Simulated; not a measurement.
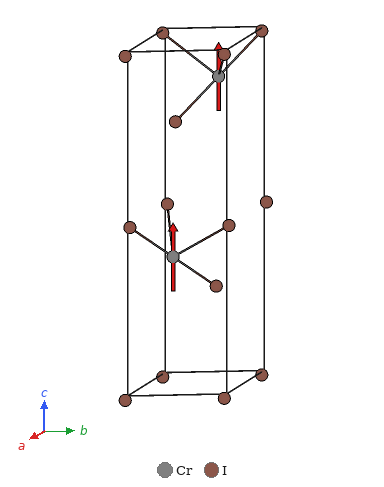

The figure gives a ball-and-stick picture of the atoms, viewed slightly off an axis. The parallelepiped is the simulation cell. Arrows are the site magnetic moments above 0.25 μB (those induced on non-metal atoms are left out); longer means larger, and red and blue are up and down (without spin-orbit coupling the axis itself is arbitrary).

This is the state reached for CrI2. The calculation used DFT PBE+U, scalar-relativistic, plane waves, PAW, with plane-wave cutoff 420 eV, k-grid 8×8×2, Gaussian smearing of 0.05 eV, U_eff = 3.70 eV on Cr d, collinear spins.

Q: Characterise the magnetic order.

A: Ferromagnetic (within this cell). Site moments: 2 Cr +3.8 μB. The net spin moment of the whole cell is 8.0 μB, including what lies between the atoms and on sites without an arrow.

The model was built from a structure as deposited in the Crystallography Open Database. It was relaxed at fixed volume with DFT PBE+U, scalar-relativistic, plane waves, PAW.

The PBE+U fixed-volume relaxation behind this (6 atoms in its input) took 4.8 min (wall time) on 4 threads of Arm Neoverse V1, with a peak memory of 1.4 GiB. The host was shared, so the time is rough. The program was a development build.
